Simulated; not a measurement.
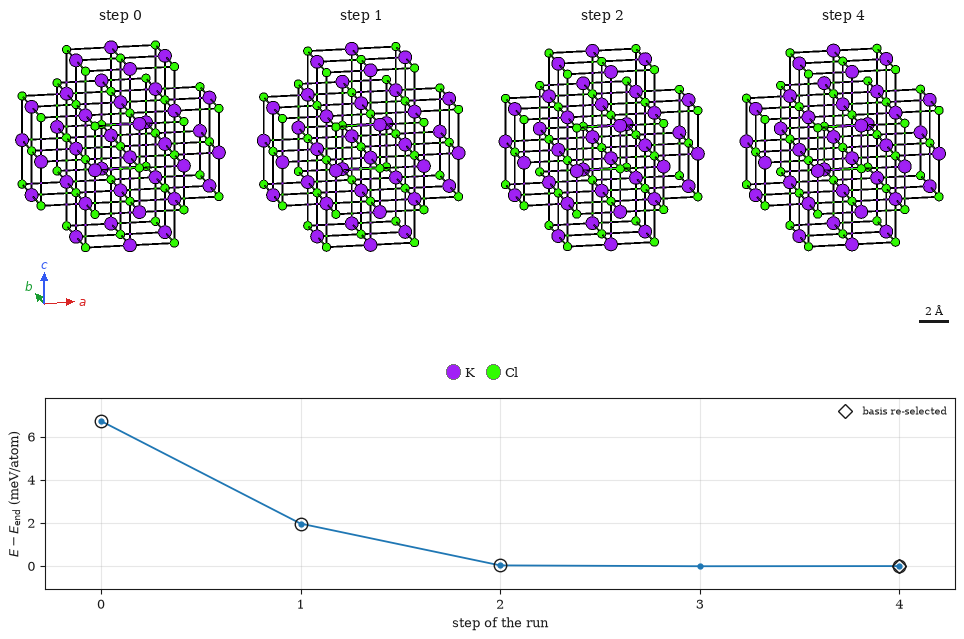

Frames of a relaxation of solid KCl (built on the measured structure type), marked on the history of the run. The picture is a ball-and-stick view of the conventional cell (4 times the calculation's cell), seen slightly off an axis. Lengths and directions refer to the drawn axes.

The calculation used DFT, PBEsol, plane waves, PAW. (plane-wave cutoff 420 eV; k-point mesh 6 × 6 × 6; occupations fermi dirac; smearing width 0.02 eV; no spin polarisation; cell and atoms relaxed; force threshold 0.005 eV/Å)

Q: Describe the path.

A: The energy falls by 6.7 meV per atom in 3 accepted moves (4 points after the start). All forces vanish by symmetry, so only the cell relaxes. Pressure: −1.01 GPa at the start and 0.00 GPa at the end. At 1 point the geometry stayed and the basis and grid were re-selected for the new cell (energy shift of less than 0.05 meV per atom at most each time). The atoms keep their places relative to the cell (all moves are under 0.005 Å). Cell: a = b = c 6.378 → 6.243 Å (−2.1 %). Volume −6.2 %. Among the contacts that change: Cl–K 3.189 → 3.122 Å. The space group stays Fm-3m (No. 225). The run took roughly 8 core-seconds on a shared host. Energy changes below include the shifts from bases selected anew. From step 0 to 1: volume −2.9 %, energy −4.8 meV per atom. From step 1 to 2: volume −3.8 %, energy −1.9 meV per atom. From step 2 to 4: volume +0.5 %, energy 0.0 meV per atom.

```tsv
step	E − E(0), meV/atom	pressure, GPa	volume, Å³/atom	note
0	0.00	-1.01	32.437	
1	-4.76	-0.58	31.483	
2	-6.70	0.09	30.281	
3	-6.74	0.00	30.418	
4	-6.73	0.00	30.418	same geometry, new basis
```
